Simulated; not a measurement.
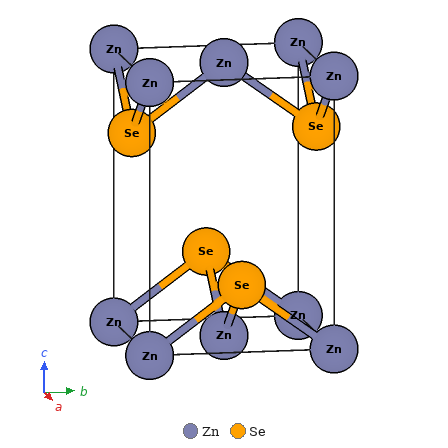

System: ZnSe, space group P4/nmm (No. 129). The picture shows the cell.

Starting cell:
```yaml
crystal:
  lattice:
    - [4.10770, 0.00000, 0.00000]
    - [0.00000, 4.10770, 0.00000]
    - [0.00000, 0.00000, 6.07035]
  atoms:
    - { symbol: Zn, position: [0.00000, 0.00000, 0.00000] }
    - { symbol: Zn, position: [0.50000, 0.50000, 0.00000] }
    - { symbol: Se, position: [0.00000, 0.50000, 0.24628] }
    - { symbol: Se, position: [0.50000, 0.00000, 0.75372] }
```

Method: deformation of a crystal at fixed volume, lengths along the axis scaled against those across it, fractional coordinates fixed, by plane-wave density functional theory with PAW datasets, free energies less that of the undisturbed cell, pressure positive in compression; scalar-relativistic. Level: PBE with D3(BJ), no spin polarisation.

- wave cutoff: 420 eV
- k mesh: 8×8×6
- occupations: Gaussian
- smearing width: 0.05 eV
- k shift: (0, 0, 0) (mesh steps)
- start: as given
- path: tetragonal
- axis direction: (0, 0, 1) (Cartesian unit vector)

Predict the energy change and pressure against relative axial ratio. The relative axial ratio takes the values 0.80, 0.85, 0.92, 0.96, 1.00, 1.05, 1.10, 1.20, 1.30.

The energy change is 59 meV/atom at relative axial ratio 0.80 and 153 meV/atom at 1.30; the lowest computed point is at relative axial ratio 1.00 (0 meV/atom), and no other minimum shows. The pressure rises from −3.622 GPa at relative axial ratio 0.80 to −1.596 GPa at 1.30.

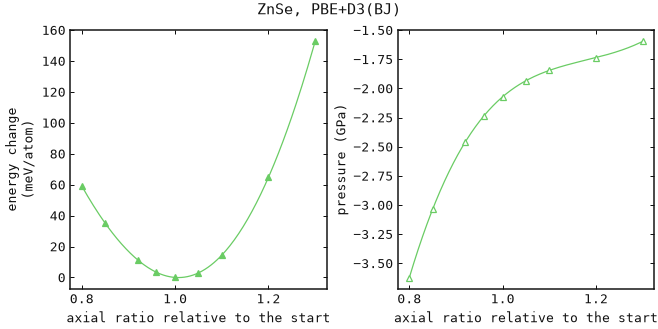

Caveats: reference crystal is not relaxed; the atomic fractions, and in a volume scan the shape, are frozen while scaling, which makes layered, chain and framework solids too stiff.

Timing: 9 of the runs behind this (PBE+D3(BJ) single point; inputs of 4 atoms) needed 3.4 to 4.3 s of wall time each (median 3.7 s), on one thread (processor not recorded). The program was a development build.
